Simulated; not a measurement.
**Run report: BN, single-point calculation**

The run: single-point calculation of BN (4 atoms in the cell). Method and program: DFT, PBEsol, plane waves, PAW, no spin polarisation.

The structure derives from an entry of the Crystallography Open Database. Some settings of this run were made unusual or wrong on purpose.

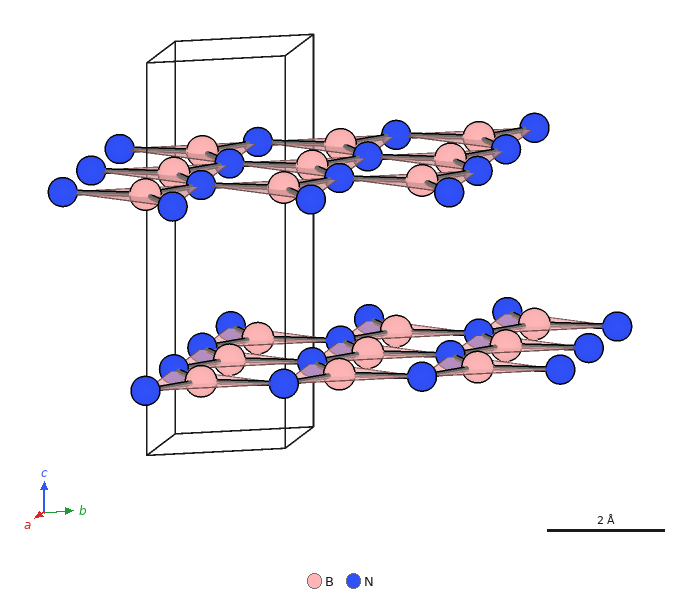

Figure 1. The structure as given in the input (polyhedral view of the cell of the calculation, repeated 3 × 3 × 1, seen slightly off an axis; polyhedra are completed across the faces of the cell).

Input:
```yaml
crystal:
  lattice:
    - [2.5043488457, 0.0, 0.0]
    - [-1.2521744229, 2.1688297203, 0.0]
    - [0.0, 0.0, 6.808522804]
  atoms:
    - { symbol: B, position: [0.3333333333, 0.6666666667, 0.25] }
    - { symbol: B, position: [0.6666666667, 0.3333333333, 0.75] }
    - { symbol: "N", position: [0.3333333333, 0.6666666667, 0.75] }
    - { symbol: "N", position: [0.6666666667, 0.3333333333, 0.25] }
basis:
  ecutwfc: 420
kpoints:
  mp_grid: { grid: [12, 11, 5] }
hamiltonian:
  xc: pbesol
scf:
  occupations: { method: gaussian, width: 0.05 }
  max_iter: 60
output:
  forces: true
  eigenvalues: true
  stress: true
```

Launch command:
```bash
dft run input.yaml --threads 1 --pin off --max-ram 2560MiB --backend cpu --events-out ev --progress --plain --runs-dir out
```

Log:
```
Warning: crystal.symmetry: narrowed to the stabiliser of the k-point mesh — unitary ops 24 → 4; excluded 20 operations that carry a point of the 12×11×5 mesh (shift [0, 0, 0]) off the mesh (the run samples exactly the mesh kpoints.mp_grid names, as under crystal.symmetry.detect: false, and its converged state has the mesh's symmetry, not the crystal's; ε∞, the Born charges and the force constants of a linear response (`dielectric:` by the response, `phonons.method: dfpt`) are averaged over those of the crystal's operations that the state keeps within a tolerance, where `mesh_tensors`, `unaveraged_element` or `gamma_mean_max_change_ev_ang2` stands beside them; a row that `dielectric.field_direction` solves alone is averaged likewise, with nothing beside; a Γ-centred mesh of equal divisions is mapped onto itself by every operation and keeps the whole group, as does a half-shifted one under kpoints.further_shifts: images)
Engine: dft, x86_64-unknown-linux-gnu
Pseudopotentials: kind: paw
Pseudopotential: B, paw, valence charge 3, recommended cutoff 420 eV (normal), B.paw
Pseudopotential: N, paw, valence charge 5, recommended cutoff 420 eV (normal), N.paw
Functional definition: PBEsol
  exchange = pbesol_x
  correlation = pbesol_c
Crystal: 4 atoms, lattice volume = 36.981 Å³
Basis set: ecut = 420 eV, 713 PW (Γ), exchange–correlation on 36×36×96 points (8 copies of the dense FFT grid, shifted against one another)
Bands: 12, of which v1, the nominal top of the filled ones, is band 8 counted from 1 (7 counted from 0)
Symmetry: 4 space group operations
k-points: 201 of 660
Non-local potential: B, projectors of the file, l = 0: 2, l = 1: 2, l = 2: 1
Non-local potential: N, projectors of the file, l = 0: 2, l = 1: 2, l = 2: 1
PAW form: soft (Blöchl's): semilocal exchange-correlation on the pseudo side does not see the compensation charge
PAW frozen core: B, regenerated for the run's functional, and the local potential with it (the file was generated under x = pbe(κ = 0.804, μ = 0.2195149727645171), c = pbe(β = 0.06672455060314922))
PAW frozen core: N, regenerated for the run's functional, and the local potential with it (the file was generated under x = pbe(κ = 0.804, μ = 0.2195149727645171), c = pbe(β = 0.06672455060314922))
PAW one-centre angular grid: B, 110 points (default); XC on 64 Gauss nodes
PAW one-centre angular grid: N, 110 points (default); XC on 64 Gauss nodes
Initial density: superposition of atomic densities (neutral atoms: chi_scale 0, normalization atom), corrected by the library's trained network
Initial wavefunctions: pseudopotential atomic-orbital guess
Functional: x = pbesol(κ = 0.804, μ = 0.12345679012345678), c = pbesol(β = 0.046)
SCF iter   1: F=—  HF=-1067.563730 eV  |F-HF|=—  |Δ(HF+E_count)|=         —  Δρ=8.64e-3  dr2=2.47e-2  ethr=1.77e-3  ⟨swp⟩=6.6  Hψ=15000  notcnv=0
preconditioner: auto → none  [insulator: Δε(μ)=4.093 eV  Ē_g=15.626 eV  σ=0.050 eV  W_gap=1.00  n_scr=4 (ndim 8)  ℏωp=24.4 eV  f_vac=0.032  D(μ)=0.00/eV (n_scr^D=0)  ε∞_Penn≈3.4]
SCF iter   2: F=—  HF=-1067.557737 eV  |F-HF|=—  |Δ(HF+E_count)|=   5.99e-3  Δρ=3.07e-3  dr2=2.42e-3  ethr=1.54e-4  ⟨swp⟩=2.5  Hψ=6162  notcnv=0
SCF iter   3: F=—  HF=-1067.557163 eV  |F-HF|=—  |Δ(HF+E_count)|=   5.75e-4  Δρ=8.51e-4  dr2=1.59e-4  ethr=1.51e-5  ⟨swp⟩=2.3  Hψ=4011  notcnv=0
SCF iter   4: F=—  HF=-1067.557244 eV  |F-HF|=—  |Δ(HF+E_count)|=   8.09e-5  Δρ=1.33e-4  dr2=2.68e-6  ethr=9.93e-7  ⟨swp⟩=2.7  Hψ=4049  notcnv=0
SCF iter   5: F=—  HF=-1067.557280 eV  |F-HF|=—  |Δ(HF+E_count)|=   3.68e-5  Δρ=1.45e-5  dr2=3.22e-8  ethr=1.68e-8  ⟨swp⟩=2.4  Hψ=3811  notcnv=0
SCF iter   6: F=-1067.557280 eV  HF=-1067.557280 eV  |F-HF|=6.27e-10  |Δ(HF+E_count)|=   6.89e-8  Δρ=1.10e-6  dr2=2.87e-10  ethr=2.01e-10  ⟨swp⟩=2.5  Hψ=9540  notcnv=0
SCF 1 converged in 6 iterations: F = -1067.557280 eV  dr2 = 2.87e-10
  greatest PAW one-centre occupation: 0.795 electrons in one spin orbital (limit 2), on the N atom at site 3 (counted from 0), in its partial waves of l = 0
SCF converged after 6 iterations
Free energy (F): -1067.557280 eV
Harris-Foulkes:  -1067.557280 eV  (|F-HF|=6.27e-10)
Internal energy: -1067.557280 eV  (E = F + TS)
E sigma→0 (E₀):  -1067.557280 eV
Fermi energy:    6.517984 eV
--- Per-component energies (eV) ---
  E_band       = -43.384807
  E_kinetic    = 365.452983
  E_local      = -716.447239  (includes V_loc(G=0)·N_el)
  E_nonlocal   = 115.985194
  E_hartree    = 232.424562
  E_xc         = -182.395463
  E_vxc        = -227.283242  (∫ρ·V_xc dr)
  E_paw        = -397.851562  (= ΣΔE_a)
  E_vpaw       = -45.942179  (= ΣTr[D̂ρ^β])
  E_aug_tail   = 0.000195  (compensation charges beyond the density's cutoff)
  E_ewald      = -484.811570
  E_core_change = 0.085620  (= ΣΔE_core)
  E_smearing   = -0.000000  (= −TS)
  E_closure    = 0.000000  (closes the sum)
  Σ components = -1067.557280   (vs F -1067.557280, Δ=0.00e0)
--- Forces (eV/Å), atoms counted from 1 ---
  atom   1  B      0.00002922    -0.00002326     0.00000000
  atom   2  B     -0.00002922     0.00002326     0.00000000
  atom   3  N      0.00002685    -0.00002461     0.00000000
  atom   4  N     -0.00002685     0.00002461     0.00000000
  max |Σ_I F_I| component: 0.00e0 eV/Å
--- Stress (GPa, compression-positive) ---
        0.037326      -0.000549       0.000000
       -0.000549       0.038205       0.000000
        0.000000       0.000000       0.419153
  P = ⅓ Tr σ = 0.1649 GPa (1.649 kbar)
--- Band table (eV; the first three rows and the last of 201) ---
  k-point 0: bands = ["-13.3332", "-13.0829", "-1.7816", "0.1465", "3.0910", "3.0910", "3.1189", "3.1189", "9.3130", "14.2748", "15.9290", "15.9290"]
  k-point 1: bands = ["-13.3105", "-13.1080", "-1.6294", "-0.0843", "3.0939", "3.0939", "3.1167", "3.1167", "9.7451", "13.6516", "15.9385", "15.9385"]
  k-point 2: bands = ["-13.2498", "-13.1725", "-1.2068", "-0.6248", "3.1006", "3.1006", "3.1095", "3.1095", "10.8667", "12.3119", "15.9638", "15.9638"]
  k-point 200: bands = ["-10.1167", "-10.0963", "-4.4289", "-4.4114", "0.1689", "0.1855", "3.3073", "3.5982", "8.9603", "9.3378", "14.3213", "14.4606"]
```

What the run reported:

- outcome: converged
- space group (tolerance 0.01 Å): P6₃/mmc (194)
- electrons treated: 16
- free energy: −1067.5573 eV
- Fermi energy: 6.518 eV
- gap on the k-point mesh: 4.20 eV
- pressure: 0.16 GPa
- largest force (length of the vector): under 0.001 eV/Å
- hardware: 1 thread of AMD EPYC (Zen 3), 32 GiB of memory available, shared host
- wall time: 4.4 s
- peak memory: 0.37 GiB

Notes:

A setting was made wrong on purpose: a mesh that breaks the symmetry (`kpoints.mp_grid.grid`). It hardly changed the energy here: the run converged to that of the sound run within 1 meV per atom. Warnings of the run: the k-point mesh lowers the symmetry that the run can use.
